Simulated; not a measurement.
**Zr$_{8}$HS$_{16}$: geometry relaxation (part 2 of 2)**

Continued. System: Zr$_{8}$HS$_{16}$ (defect cell, 25 atoms in the cell). Method: DFT PBE, scalar-relativistic, plane waves, PAW, spin-polarised; cutoff 420 eV, 2×2×2 k-mesh, Gaussian smearing of 0.02 eV, collinear spins. The structure derives from a Materials Project entry. It belongs to a series of runs on one base structure; here: H interstitial, charge +0, atoms relaxed.

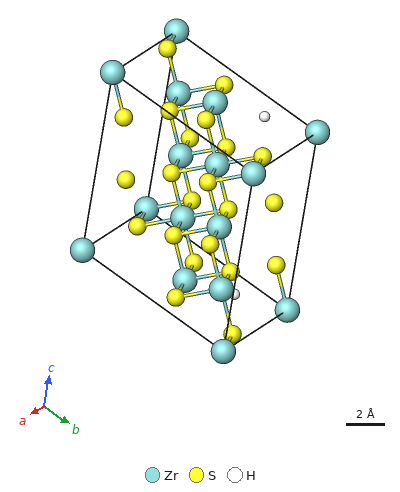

The geometry at step 2 of the log (ball-and-stick view of the cell of the calculation, seen slightly off an axis).

## Output, continued
```
  k-point 1 ↑: bands = ["-43.8527", "-43.8418", "-43.8230", "-43.8224", "-43.8164", "-43.8153", "-43.8134", "-43.8127", "-21.9800", "-21.9714", "-21.9597", "-21.9505", "-21.9448", "-21.8899", "-21.8789", "-21.8788", "-21.8688", "-21.8596", "-21.8505", "-21.8502", "-21.8476", "-21.8371", "-21.8360", "-21.8319", "-21.8305", "-21.8259", "-21.8183", "-21.7926", "-21.7830", "-21.7759", "-21.7703", "-21.7523", "-7.1886", "-6.7700", "-6.7641", "-6.5116", "-6.4198", "-6.4089", "-6.2825", "-6.2731", "-6.2691", "-6.2606", "-6.2187", "-6.2108", "-6.1608", "-6.1374", "-6.0758", "-6.0654", "1.0403", "1.1557", "1.2461", "1.3091", "1.5532", "1.5582", "1.6279", "1.7187", "1.8169", "1.8468", "2.0991", "2.1281", "2.1326", "2.1389", "2.1930", "2.2146", "2.5213", "2.5760", "2.6810", "2.6812", "2.6862", "2.6898", "2.7179", "2.7802", "2.8007", "2.8782", "2.9135", "2.9230", "2.9444", "3.0036", "3.0305", "3.1909", "3.1992", "3.4938", "3.5026", "3.8575", "3.8607", "3.8899", "3.9877", "4.0568", "4.0609", "4.1122", "4.1964", "4.2011", "4.3892", "4.5081", "4.6629", "4.8317", "5.0676", "6.3962", "6.5540", "6.6073", "6.7659", "6.8001", "6.8170", "7.2024", "7.3183", "7.3213", "7.7104", "7.7264", "7.7851", "7.8831", "7.8861", "8.2505", "8.2566", "8.2654", "8.3817", "8.4211", "8.5201", "8.5231", "8.5640", "8.5717", "8.5782", "9.5272"]
  k-point 2 ↑: bands = ["-43.8528", "-43.8417", "-43.8239", "-43.8203", "-43.8181", "-43.8150", "-43.8140", "-43.8118", "-21.9840", "-21.9761", "-21.9691", "-21.9342", "-21.9091", "-21.9015", "-21.8915", "-21.8878", "-21.8785", "-21.8737", "-21.8553", "-21.8552", "-21.8433", "-21.8353", "-21.8350", "-21.8274", "-21.8240", "-21.8060", "-21.8025", "-21.8023", "-21.7881", "-21.7796", "-21.7725", "-21.7524", "-7.2013", "-6.7068", "-6.6967", "-6.5189", "-6.4878", "-6.4645", "-6.4197", "-6.2710", "-6.2600", "-6.2476", "-6.2041", "-6.1900", "-6.1507", "-6.1030", "-6.0755", "-6.0188", "1.0126", "1.1029", "1.1308", "1.3745", "1.6561", "1.7422", "1.8082", "1.8503", "1.8725", "1.9283", "2.0230", "2.0677", "2.1133", "2.1308", "2.1382", "2.1752", "2.2228", "2.4211", "2.4524", "2.5012", "2.5181", "2.6738", "2.7161", "2.7881", "2.8992", "2.9165", "2.9317", "3.0268", "3.0666", "3.1050", "3.2020", "3.2766", "3.3590", "3.5276", "3.5465", "3.6927", "3.7356", "3.8589", "3.8929", "3.9244", "3.9411", "4.1255", "4.2381", "4.4268", "4.4609", "4.5830", "4.6444", "4.6879", "5.1477", "6.4025", "6.4882", "6.6901", "6.9300", "6.9754", "6.9906", "7.0794", "7.1735", "7.4148", "7.4717", "7.5448", "7.5879", "7.8863", "8.1160", "8.2562", "8.2867", "8.2909", "8.3592", "8.4863", "8.5143", "8.5242", "8.6050", "8.6149", "8.6425", "9.5984"]
  k-point 3 ↓: bands = ["-43.8538", "-43.8414", "-43.8193", "-43.8153", "-43.8134", "-43.8101", "-43.8090", "-43.8068", "-21.9798", "-21.9731", "-21.9635", "-21.9314", "-21.9027", "-21.8968", "-21.8913", "-21.8844", "-21.8737", "-21.8730", "-21.8524", "-21.8505", "-21.8392", "-21.8312", "-21.8302", "-21.8227", "-21.8196", "-21.8014", "-21.7988", "-21.7970", "-21.7835", "-21.7727", "-21.7666", "-21.7471", "-7.1937", "-6.6990", "-6.6895", "-6.5101", "-6.4814", "-6.4581", "-6.4139", "-6.2640", "-6.2526", "-6.2407", "-6.1980", "-6.1832", "-6.1442", "-6.0965", "-6.0693", "-6.0129", "1.0442", "1.1217", "1.1450", "1.4902", "1.7326", "1.7673", "1.8341", "1.8573", "1.8783", "1.9366", "2.0686", "2.0855", "2.1195", "2.1382", "2.1472", "2.1815", "2.2331", "2.4529", "2.4599", "2.5078", "2.5320", "2.7063", "2.7218", "2.8576", "2.9211", "2.9262", "2.9435", "3.0605", "3.0730", "3.1122", "3.2121", "3.2838", "3.3686", "3.5468", "3.5710", "3.7062", "3.7420", "3.8707", "3.9001", "3.9303", "3.9490", "4.1330", "4.3323", "4.4662", "4.4997", "4.5938", "4.6559", "4.6978", "6.4057", "6.4546", "6.6734", "6.9279", "6.9733", "6.9955", "7.0643", "7.1787", "7.3762", "7.4416", "7.5151", "7.5598", "7.8596", "8.1197", "8.2346", "8.2765", "8.2981", "8.3478", "8.4169", "8.5119", "8.5225", "8.5874", "8.6153", "8.6307", "8.8302", "9.6035"]
--- Relaxed structure (2 steps of the walk, 2 accepted, 0 SCFs on fresh bases) ---
  F+E_penalty+E_count = -47954.78453581 eV   max|allowed force component| = 1.800e-2 eV/Å
  atoms:
    - { symbol: Zr, position: [0.000395772845984763, 4.170037170176709e-5, 3.105853779708788e-5] }
    - { symbol: Zr, position: [0.49947127335373875, 0.5004918249163435, 2.6713525346999667e-5] }
    - { symbol: Zr, position: [0.3751081565462095, 0.3749130734595238, 0.25029759306879107] }
    - { symbol: Zr, position: [0.2500572930619361, 0.24993878575683767, 0.4999098096857658] }
    - { symbol: Zr, position: [0.12483805821115507, 0.12463792920246303, 0.7497455484315081] }
    - { symbol: Zr, position: [0.8753344529676347, 0.8752175027243806, 0.25039279453644575] }
    - { symbol: Zr, position: [0.750116406990047, 0.7500475651586511, 0.5000787390765588] }
    - { symbol: Zr, position: [0.6249352763998415, 0.6248140736975261, 0.7495819874614165] }
    - { symbol: S, position: [0.6023015341619088, 0.8164968538258862, 0.2513240694466843] }
    - { symbol: S, position: [0.10099599788686431, 0.3152655876751651, 0.24985552225913668] }
    - { symbol: S, position: [0.9760506502087298, 0.1905606985331179, 0.5000514972296667] }
    - { symbol: S, position: [0.8511640566544328, 0.06541488124128836, 0.7501803074736307] }
    - { symbol: S, position: [0.7267519583478965, 0.9404200200871653, -8.780615222914179e-6] }
    - { symbol: S, position: [0.47597421926005856, 0.6905257940776531, 0.49994127217782036] }
    - { symbol: S, position: [0.3509856673006816, 0.5651411455524558, 0.7486374253742237] }
    - { symbol: S, position: [0.22527959706176381, 0.439341541554532, 1.5933283492808314e-5] }
    - { symbol: S, position: [0.1490257540967022, 0.9348145803333012, 0.25073726040674066] }
    - { symbol: S, position: [0.6485497754425784, 0.43471967616404616, 0.24957481154173178] }
    - { symbol: S, position: [0.5241779409119048, 0.3092531987721481, 0.5000287796987393] }
    - { symbol: S, position: [0.3989960885233642, 0.18517140300710255, 0.7504556998157853] }
    - { symbol: S, position: [0.274427933368276, 0.05992955396460356, 1.9241374087181073e-5] }
    - { symbol: S, position: [0.024120553797108812, 0.8092424611239772, 0.49996386616169597] }
    - { symbol: S, position: [0.8982613620076911, 0.6840876267721434, 0.7492405448374607] }
    - { symbol: S, position: [0.7731634409935717, 0.5595521151762133, -1.2015001193244057e-5] }
    - { symbol: H, position: [0.24738124829992014, 0.7374474449517744, -0.0031930949881101567] }
--- Löwdin populations: 25 sites ---
  site symbol       q [e]    m [muB]
     0     Zr     11.1757    -0.0033
     1     Zr     11.1739    -0.0068
     2     Zr     11.1808     0.0127
     3     Zr     11.1807     0.0116
     4     Zr     11.1807     0.0125
     5     Zr     11.1801     0.0111
     6     Zr     11.1806     0.0116
     7     Zr     11.1804     0.0124
     8      S      6.3381     0.0081
     9      S      6.3421    -0.0002
    10      S      6.3447     0.0047
    11      S      6.3421    -0.0002
    12      S      6.3444     0.0009
    13      S      6.3446     0.0048
    14      S      6.3376     0.0082
    15      S      6.3366     0.0079
    16      S      6.3385     0.0060
    17      S      6.3423    -0.0006
    18      S      6.3444     0.0051
    19      S      6.3424    -0.0006
    20      S      6.3396     0.0071
    21      S      6.3445     0.0049
    22      S      6.3381     0.0061
    23      S      6.3440     0.0007
    24      H      1.0216     0.8607
  spilling = 0.005604 (of n_electrons = 193.000000)
```

## File populations.tsv
```
# site	symbol	l	j	q_up	q_dn
# orbitals = lowdin
# n_electrons = 193.000000
# spilling = 0.005604
0	Zr	0_4S	-	0.983756	0.983732
0	Zr	0_5S	-	0.265784	0.266125
0	Zr	1_4P	-	2.997266	2.997261
0	Zr	2_4D	-	1.339368	1.342367
1	Zr	0_4S	-	0.983790	0.983757
1	Zr	0_5S	-	0.265618	0.266333
1	Zr	1_4P	-	2.997265	2.997265
1	Zr	2_4D	-	1.336850	1.343001
2	Zr	0_4S	-	0.983756	0.983752
2	Zr	0_5S	-	0.265399	0.264804
2	Zr	1_4P	-	2.997251	2.997171
2	Zr	2_4D	-	1.350340	1.338348
3	Zr	0_4S	-	0.983747	0.983741
3	Zr	0_5S	-	0.265345	0.264819
3	Zr	1_4P	-	2.997253	2.997171
3	Zr	2_4D	-	1.349769	1.338809
4	Zr	0_4S	-	0.983758	0.983755
4	Zr	0_5S	-	0.265401	0.264815
4	Zr	1_4P	-	2.997251	2.997172
4	Zr	2_4D	-	1.350197	1.338347
5	Zr	0_4S	-	0.983759	0.983752
5	Zr	0_5S	-	0.265982	0.264771
5	Zr	1_4P	-	2.997259	2.997164
5	Zr	2_4D	-	1.348592	1.338809
6	Zr	0_4S	-	0.983747	0.983742
6	Zr	0_5S	-	0.265345	0.264818
6	Zr	1_4P	-	2.997253	2.997171
6	Zr	2_4D	-	1.349756	1.338811
7	Zr	0_4S	-	0.983757	0.983751
7	Zr	0_5S	-	0.265965	0.264743
7	Zr	1_4P	-	2.997257	2.997157
7	Zr	2_4D	-	1.349413	1.338361
8	S	0_3S	-	0.882109	0.878577
8	S	1_3P	-	2.290980	2.286437
9	S	0_3S	-	0.880207	0.880205
9	S	1_3P	-	2.290726	2.290918
10	S	0_3S	-	0.880563	0.880357
10	S	1_3P	-	2.294115	2.289665
11	S	0_3S	-	0.880202	0.880203
11	S	1_3P	-	2.290753	2.290983
12	S	0_3S	-	0.880302	0.880122
12	S	1_3P	-	2.292340	2.291597
13	S	0_3S	-	0.880558	0.880358
13	S	1_3P	-	2.294144	2.289521
14	S	0_3S	-	0.882256	0.878413
14	S	1_3P	-	2.290656	2.286290
15	S	0_3S	-	0.882721	0.878122
15	S	1_3P	-	2.289527	2.286204
16	S	0_3S	-	0.881867	0.878652
16	S	1_3P	-	2.290426	2.287603
17	S	0_3S	-	0.880128	0.880132
17	S	1_3P	-	2.290756	2.291320
18	S	0_3S	-	0.880516	0.880351
18	S	1_3P	-	2.294210	2.289284
19	S	0_3S	-	0.880126	0.880133
19	S	1_3P	-	2.290784	2.291378
20	S	0_3S	-	0.881762	0.879193
20	S	1_3P	-	2.291578	2.287042
21	S	0_3S	-	0.880514	0.880345
21	S	1_3P	-	2.294147	2.289453
22	S	0_3S	-	0.881995	0.878494
22	S	1_3P	-	2.290087	2.287505
23	S	0_3S	-	0.880241	0.880105
23	S	1_3P	-	2.292141	2.291552
24	H	0_1S	-	0.941135	0.080482
```

## Trajectory as extended XYZ (Å, eV, eV/Å), 2 frames, from step=1 to step=2
```
25
Lattice="5.5278 -3.1915 6.7579 5.5278 -3.1915 -6.7579 -1.8426 9.5745 0.0000" Properties=species:S:1:pos:R:3:forces:R:3 step=1 energy=-47954.78378
Zr    0.0000    0.0000    0.0000    0.0082  -0.0031  -0.0267
Zr    5.5278   -3.1915    0.0000    0.0031   0.0001   0.0279
Zr    3.6852    0.0000    0.0000   -0.0046  -0.0041   0.0006
Zr    1.8426    3.1915    0.0000    0.0019  -0.0010   0.0014
Zr    0.0000    6.3830    0.0000    0.0019   0.0070   0.0006
Zr    9.2130   -3.1915    0.0000    0.0067   0.0090  -0.0021
Zr    7.3704    0.0000    0.0000    0.0018  -0.0009   0.0010
Zr    5.5278    3.1915    0.0000   -0.0043  -0.0103  -0.0021
S     7.3704   -2.1277   -1.4483    0.0365   0.0256   0.0136
S     1.8426    1.0638   -1.4483   -0.0088  -0.0010   0.0015
S     5.5278    1.0638    5.3096   -0.0100   0.0011  -0.0054
S     3.6852    4.2553    5.3096   -0.0037   0.0080   0.0017
S     9.2130   -5.3191   -1.4483    0.0095  -0.0055   0.0033
S     5.5278    1.0638   -1.4483   -0.0063   0.0077  -0.0055
S     3.6852    4.2553   -1.4483   -0.0037  -0.0464   0.0137
S     3.6852   -2.1277   -1.4483   -0.0414   0.0237   0.0097
S     5.5278   -1.0638   -5.3096    0.0041   0.0304  -0.0105
S     5.5278   -1.0638    1.4483    0.0031  -0.0119  -0.0041
S     3.6852    2.1277    1.4483    0.0064  -0.0043   0.0058
S     1.8426    5.3191    1.4483    0.0119   0.0031  -0.0042
S     1.8426   -1.0638    1.4483    0.0206  -0.0120  -0.0042
S     3.6852    2.1277   -5.3096    0.0066  -0.0039   0.0056
S     7.3704    2.1277    1.4483   -0.0255  -0.0192  -0.0105
S     7.3704   -4.2553    1.4483   -0.0123   0.0070  -0.0032
H     5.4526   -3.1746   -3.3088   -0.0017   0.0006  -0.0078
25
Lattice="5.5278 -3.1915 6.7579 5.5278 -3.1915 -6.7579 -1.8426 9.5745 0.0000" Properties=species:S:1:pos:R:3:forces:R:3 step=2 energy=-47954.78454
Zr    0.0024   -0.0011    0.0024   -0.0086   0.0047  -0.0083
Zr    5.5276   -3.1911   -0.0069    0.0017  -0.0012  -0.0064
Zr    3.6848    0.0028    0.0013    0.0049  -0.0168   0.0012
Zr    1.8427    3.1906    0.0008   -0.0015   0.0101   0.0035
Zr   -0.0024    6.3822    0.0014    0.0167   0.0039   0.0011
Zr    9.2153   -3.1895    0.0008   -0.0038  -0.0116  -0.0023
Zr    7.3712    0.0002    0.0005   -0.0075  -0.0017   0.0037
Zr    5.5272    3.1883    0.0008    0.0086   0.0104  -0.0023
S     7.3798   -2.1218   -1.4475   -0.0134  -0.0069  -0.0121
S     1.8406    1.0637   -1.4480   -0.0051  -0.0054   0.0078
S     5.5274    1.0645    5.3083   -0.0028   0.0010   0.0032
S     3.6844    4.2573    5.3100    0.0023   0.0063   0.0073
S     9.2158   -5.3208   -1.4439    0.0065  -0.0034  -0.0020
S     5.5270    1.0638   -1.4499   -0.0027   0.0018   0.0035
S     3.6847    4.2440   -1.4472   -0.0008   0.0143  -0.0124
S     3.6739   -2.1210   -1.4466    0.0180  -0.0108  -0.0123
S     5.5293   -1.0584   -5.3103    0.0008  -0.0073   0.0137
S     5.5282   -1.0677    1.4450    0.0004  -0.0076  -0.0028
S     3.6857    2.1276    1.4524   -0.0003  -0.0055  -0.0021
S     1.8464    5.3208    1.4450    0.0059   0.0034  -0.0024
S     1.8482   -1.0669    1.4496   -0.0178   0.0099   0.0096
S     3.6854    2.1272   -5.3058    0.0041   0.0028  -0.0017
S     7.3664    2.1235    1.4474    0.0061   0.0025   0.0142
S     7.3670   -4.2535    1.4436   -0.0105   0.0065   0.0016
H     5.4498   -3.1736   -3.3118   -0.0012   0.0005  -0.0032
```

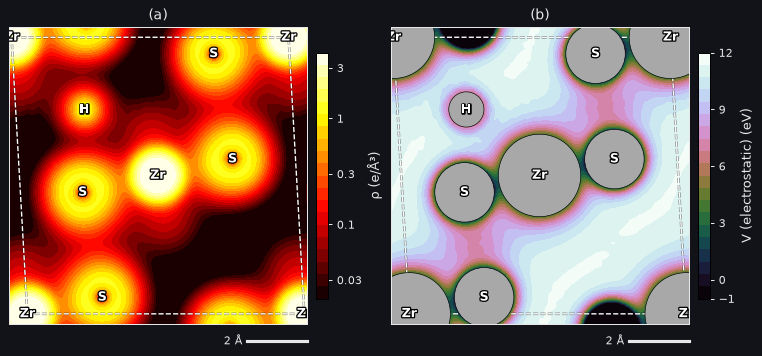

(a) valence pseudo-density; (b) electrostatic potential energy of an electron on the (001) plane of the calculation cell. Grey discs, where drawn, cover atomic cores. The section cuts through Zr, S and H sites. Zr–S (2.58 Å): the density is about 0.43 e/Å³ at the midpoint. S–H (2.78 Å): ρ is about 0.14 e/Å³ halfway, with its minimum of 0.08 e/Å³ about 1.7 Å from S. Away from the nuclei the density in this plane falls to 0.003 e/Å³ at its lowest. Outside the cores the potential energy rises away from the atoms and is highest about 2.3 Å from the nearest atoms; outside the discs it spans about 12 eV, and its zero is arbitrary. The fields are those of the smooth PAW valence density.

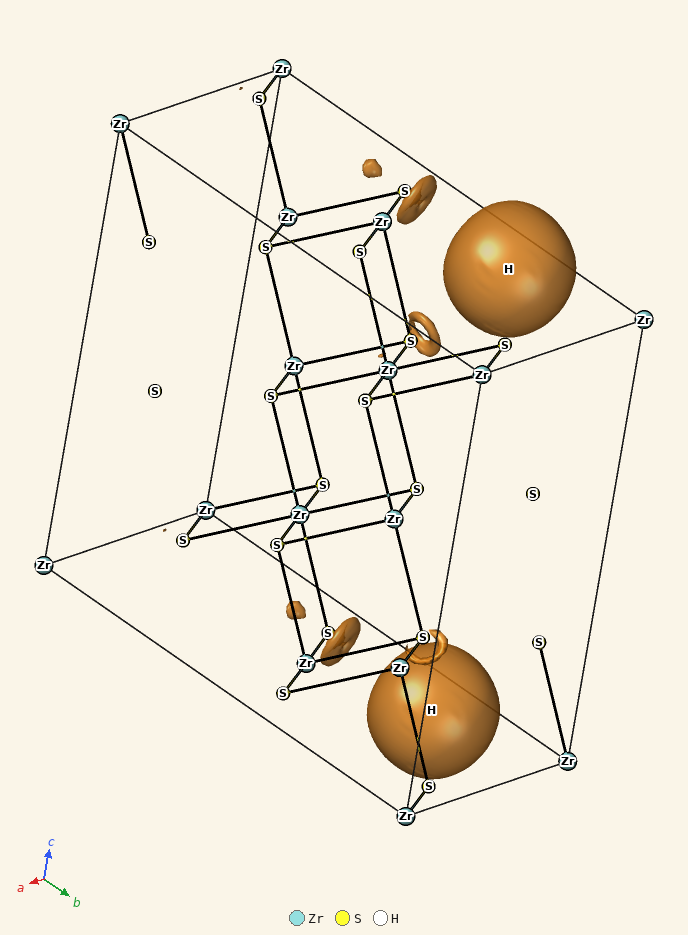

Isosurfaces of the magnetisation density (up minus down) at +0.008 (orange) and −0.008 e/Å³ (purple), seen slightly off an axis. Sticks mark near contacts. The outline is the calculation cell. The largest spin moments sit on H: +0.8 μB in one cell of 25 atoms. The cell of the calculation (25 atoms) carries 1.0 μB net. Only one sign reaches the isovalue.

## Results in brief

```tsv
quantity	value
outcome	converged
electrons treated	193
free energy	−47954.7845 eV
Fermi energy	5.734 eV
gap on the k-point mesh	1.11 eV
net moment of the cell	1.00 μB
integrated absolute moment	1.06 μB
final volume	635.85 Å³
largest force (length of the vector) at the end	0.024 eV/Å
hardware	4 threads of Oxide Virtual Turin-like (Zen 5), 32 GiB of memory available, shared host
wall time	61 s (CPU time 3.8 min)
peak memory	1.9 GiB
```
